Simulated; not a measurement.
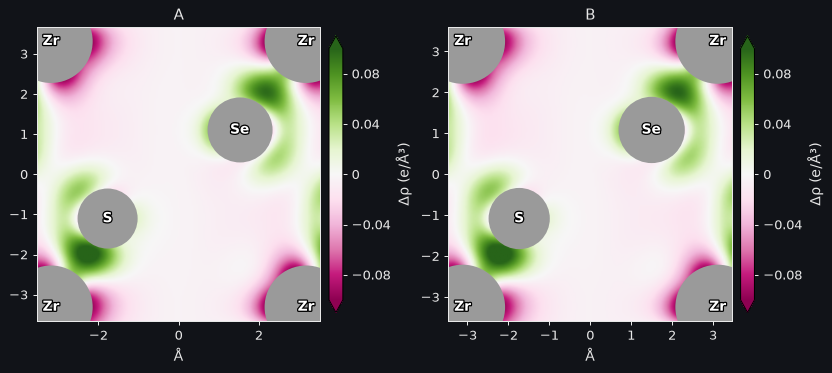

ZrSeS: deformation density on the (110) plane of the conventional cell at two volumes, with the same fractional coordinates and one colour scale. Grey discs cover the cores. Panel A has 106 % of the volume of panel B.

Space group P3m1. The cell comes from a database of computed structures, not from a measurement.

Method: DFT PBEsol, scalar-relativistic, plane waves, PAW.

> How do bonds, bonding charge and pressure respond to this change of volume?

From B to A, S–Zr goes from 2.57 to 2.62 Å, and Δρ at its midpoint from +0.094 to +0.091 e/Å³.
- From B to A, Se–Zr goes from 2.70 to 2.75 Å, and Δρ at its midpoint from +0.088 to +0.086 e/Å³.
- The pressure is −2.5 GPa in B and −6.4 GPa in A.
- Bader charges in B: Zr +1.96, Se −0.92 and S −1.05 e; in A: Zr +1.98, Se −0.92 and S −1.06 e.
- The rearranged charge is 0.23 e an atom in B and 0.24 e in A.
- The scaled cell isn't relaxed: forces reach 0.7 eV/Å.

Run times: 65 s (base cell) and 56 s (scaled cell), on 1 thread of Arm Neoverse N1 (shared host).
